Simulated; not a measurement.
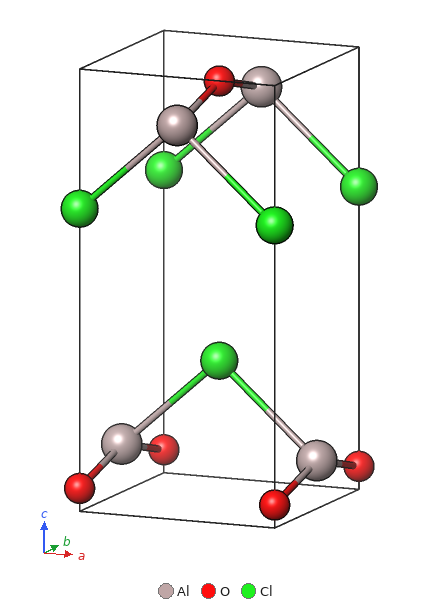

Drawn in the ball-and-stick manner and seen slightly off an axis. One conventional unit cell is framed, with atoms on its boundary repeated. Cell: a = 3.59 Å, b = 3.60 Å, c = 7.63 Å, α = 90.00°, β = 90.00°, γ = 90.00°.

Its origin is a structure as deposited in the Crystallography Open Database, scaled to 98.4 % of the listed volume. The atoms were relaxed in a fixed cell with the program, DFT, PAW plane waves, r2SCAN.

### Describe the arrangement of the atoms.

The structure is one of AlClO. The atoms follow space group Pmmn (No. 59); the Bravais lattice is primitive orthorhombic. The cell comprises 2 formula units: 2 Al, 2 Cl, 2 O. Al is linked to four O and two Cl (about 1.9 to 2.2 Å to O, 2.4 Å to Cl). The neighbours of O are four Al at about 1.9 to 2.2 Å. Each Cl atom is coordinated by two Al in a bent arrangement at about 2.4 Å. The contacts within bonding distance build AlClO layers parallel to (001).

Electronic-structure method: unnamed code, DFT, PAW plane waves, r2SCAN. Parameters: wavefunction cutoff 500 eV, k-points about 0.27 Å⁻¹ apart, Fermi-Dirac smearing of 0.093 eV, no spin polarisation.

### What does the calculation say: metal or gapped?

An insulator at this level, with a gap of 5.02 eV on the k-mesh.

### What net charge does each kind of atom have (Bader)?

Al +2.55 e; Cl -0.83 e; O -1.72 e.

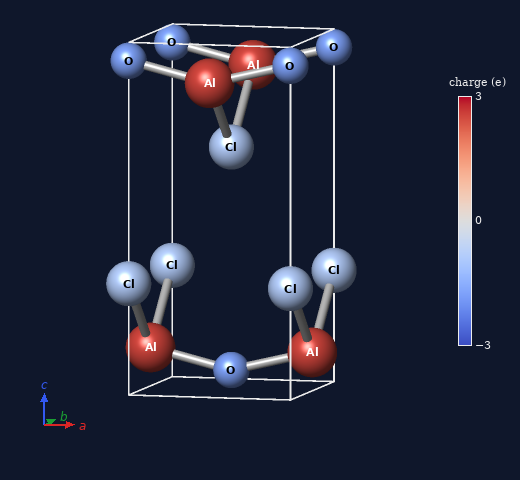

The atoms coloured by those charges. The run's cell of 6 atoms is drawn, so axes and origin can differ from the first picture.

### Is the structure relaxed at this level of theory?

No. The largest force is 0.01 eV/Å. The pressure is -9.3 GPa. The stress isn't hydrostatic: its largest component is 19.0 GPa in size.

Cost: the run behind this (6 atoms in its input) took 80 s on 2 threads of Arm Neoverse V1. Launch command: `dft run input.yaml --threads 2 --pin off --max-ram 3584MiB --backend cpu --events-out ev --progress --plain --runs-dir out`. The host was shared with other jobs. The program was a development build.
